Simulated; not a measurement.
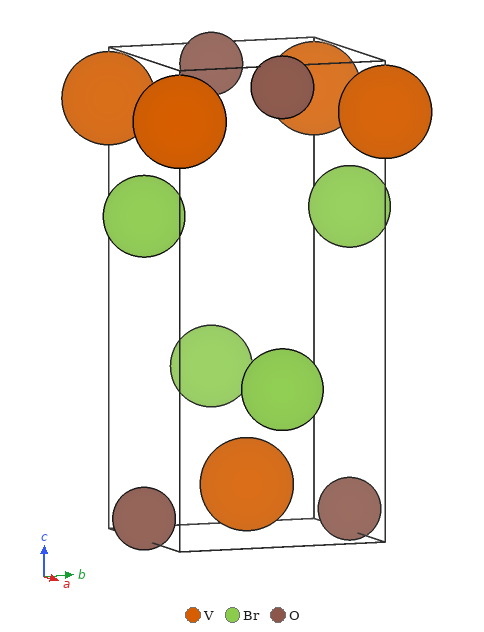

The image is a spheres-only drawing of a crystal, viewed slightly off an axis. The lines enclose the simulation cell; boundary atoms appear with their images.

```xyz
6
Lattice="3.4110 0.0000 0.0000 0.0000 3.7580 0.0000 0.0000 0.0000 8.2920" Properties=species:S:1:pos:R:3 pbc="T T T"
V     1.7055    1.8790    0.8802
V     0.0000    3.7580    7.4117
Br    3.4110    1.8790    2.7110
Br    1.7055    0.0000    5.5809
O     0.0000    1.8790    7.9211
O     1.7055    0.0000    0.3709
```

Results below were computed with DFT PBE+D3(BJ), scalar-relativistic, plane waves, PAW; the settings were wavefunction cutoff 420 eV, Brillouin-zone sampling on a 10×10×4 mesh, Gaussian smearing of 0.1 eV, collinear spins. The state is ferromagnetic.

Question: Predict the Bader charges.

Answer: V +1.72 e; Br -0.51 e; O -1.20 e.

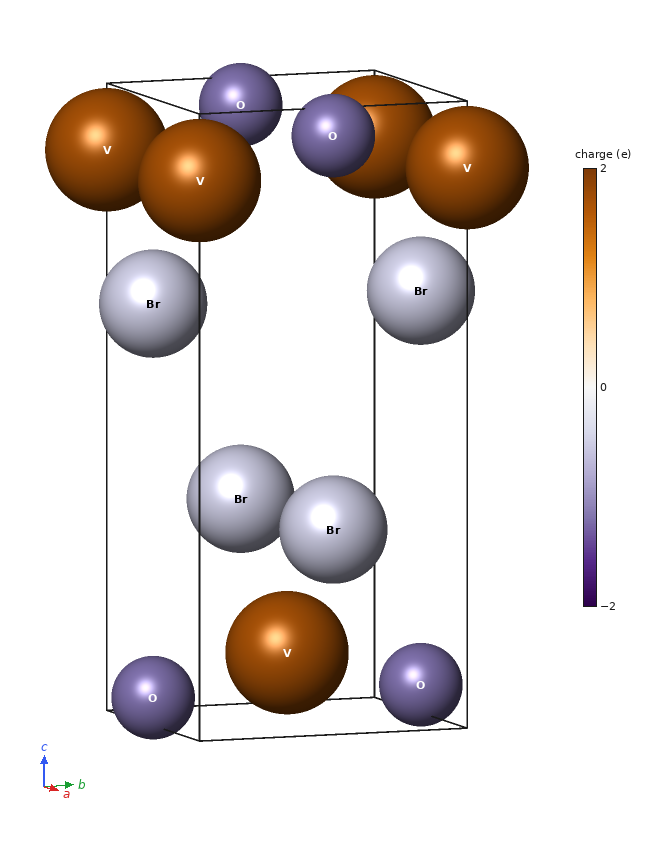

The atoms coloured by those charges.

The model was built from a structure as deposited in the Crystallography Open Database. Earlier steps of the study may have refined or changed the cell and positions. It went into a calculation with the program.

The run behind this (6 atoms in its input, 3 SCF iterations) took 3.7 min on one thread of Arm Neoverse V2. The command was `dft run input.yaml --threads 1 --pin off --max-ram 2560MiB --backend cpu --events-out ev --progress --plain --runs-dir out`. The host was shared, and the program was a development build.
